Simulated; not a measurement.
Given this structure:

```
Na Fe O
1.0
     3.15517    0.00000    0.00000
    -1.57759    2.73246    0.00000
     0.00000    0.00000   17.00681
Na Fe O
3 3 6
Cartesian
  0.0000 0.0000 0.0000
  1.5776 0.9108 5.6689
  0.0000 1.8216 11.3379
  1.5776 0.9108 14.1723
  0.0000 1.8216 2.8345
  1.5776 2.7325 8.5034
  0.0000 0.0000 13.0734
  0.0000 1.8216 15.2712
  1.5776 0.9108 1.7356
  0.0000 0.0000 3.9334
  0.0000 1.8216 7.4045
  1.5776 0.9108 9.6023
```

> What would you see if this were drawn?

Formula: NaFeO2. It is rhombohedral (trigonal R), space group R-3m (No. 166). The structure is of the kind named α-NaFeO₂ type. Atoms per cell: 12 (3 Na, 3 Fe, 6 O). The Na atoms are each bonded to six O in a distorted octahedral arrangement at 2.52 Å. About every Fe there are six O in a distorted octahedral arrangement at 2.13 Å. About every O there are three Fe and three Na in a distorted octahedral arrangement (2.13 Å to Fe, 2.52 Å to Na). With all bonds counted the structure is a three-dimensional framework. Leaving out the bonds to Na, what remains is FeO2 layers parallel to (001).

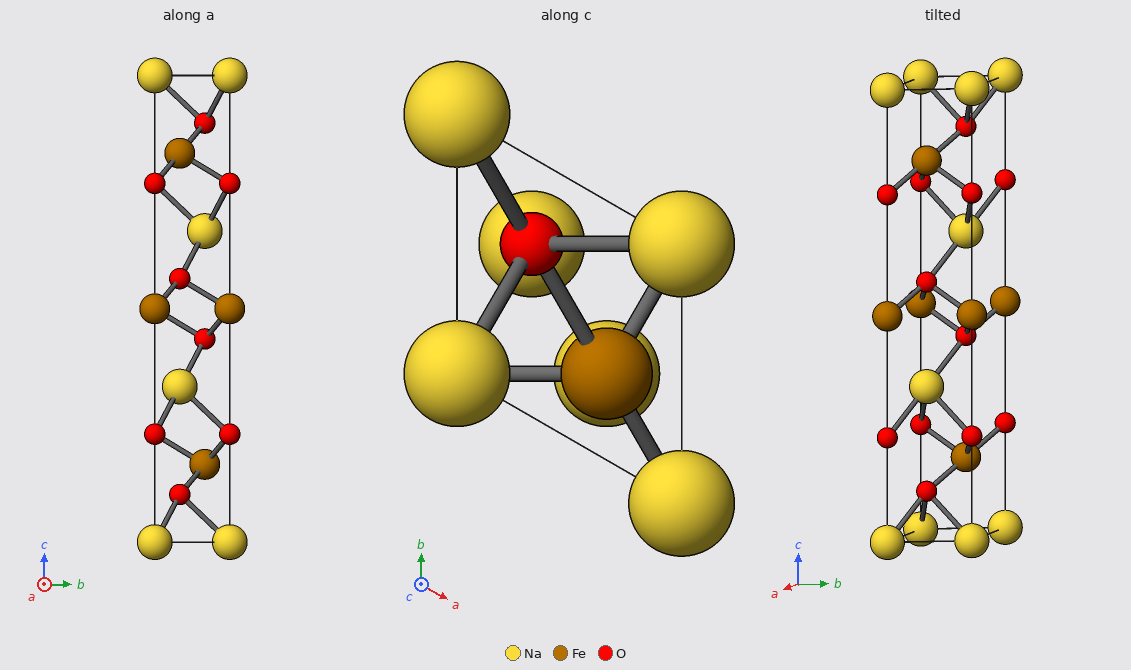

We look at a ball-and-stick model of the crystal along the a axis, along the c axis and slightly off an axis. The conventional unit cell is outlined; an atom on or near a face, edge or corner is repeated at each equivalent position. Colours: sodium yellow, iron orange, oxygen red.

Origin of the cell: a structure listed in the Materials Project. It was relaxed at fixed volume with DFT PBE+U, scalar-relativistic, plane waves, PAW.

At this level of theory the cell isn't at rest (stretched, at -8 GPa), so its distances can differ from those at equilibrium, the more so the softer the solid.

The PBE+U fixed-volume relaxation behind this (4 atoms in its input) needed 2.3 min of wall time on one thread of Intel Xeon Platinum 8259CL (Skylake/Cascade Lake), with a peak memory of 0.83 GiB. Launch command: `dft run input.yaml --threads 1 --pin off --max-ram 2560MiB --backend cpu --events-out ev --progress --plain --runs-dir out`. The host was shared, so the time is rough. The program was a development build.
